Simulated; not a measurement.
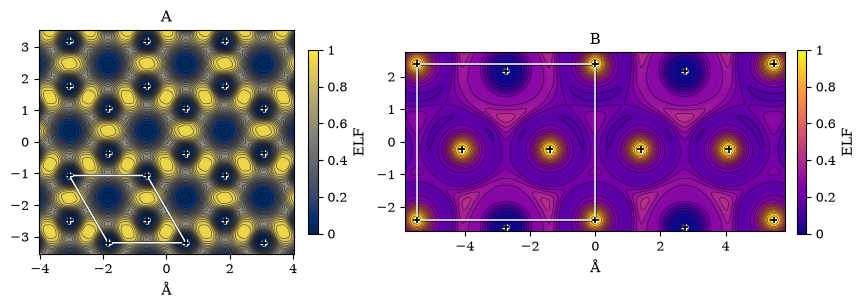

The ELF of 2 systems, each on a plane through atoms (crosses mark nuclei in the plane).

Computed with DFT r2SCAN, scalar-relativistic, plane waves, PAW.

System 1: Cu3Sn, the (100) plane of the conventional cell. Space group Pmmn; computed without spin polarisation.

```
CELL_PARAMETERS angstrom
4.26962 0.00000 0.00000
0.00000 5.48222 0.00000
0.00000 0.00000 4.79646
ATOMIC_POSITIONS crystal
Cu 0.50000 0.00000 0.29751
Cu 0.00000 0.50000 0.70249
Cu 0.00000 0.24618 0.15462
Cu 0.00000 0.75382 0.15462
Cu 0.50000 0.74618 0.84538
Cu 0.50000 0.25382 0.84538
Sn 0.00000 0.00000 0.65673
Sn 0.50000 0.50000 0.34327
```

System 2: C, the (001) plane of the conventional cell. Space group P6₃/mmc; a structure from a database of computed crystals, not necessarily the ambient phase.

**Match each panel to its system.**

Panel A is system 2, C: the plane holds C. C–C (1.42 Å): the ELF peaks at about 0.95 between the atoms (a covalent bond). Panel B is system 1, Cu3Sn: the plane holds Cu and Sn. Cu–Cu (2.58 Å): the ELF is about 0.25 at the midpoint (no localised pair shows between them).

Wall time of the runs: r2SCAN cell relaxation (12 atoms), 4 min on 2 threads of Intel Xeon Platinum 8488C (Sapphire Rapids); r2SCAN single point (8 atoms), 6.6 min on 2 threads of Arm Neoverse V1. The times give a sense of scale, and aren't a controlled comparison. The hosts were shared, so the times are rough. The program was a development build.
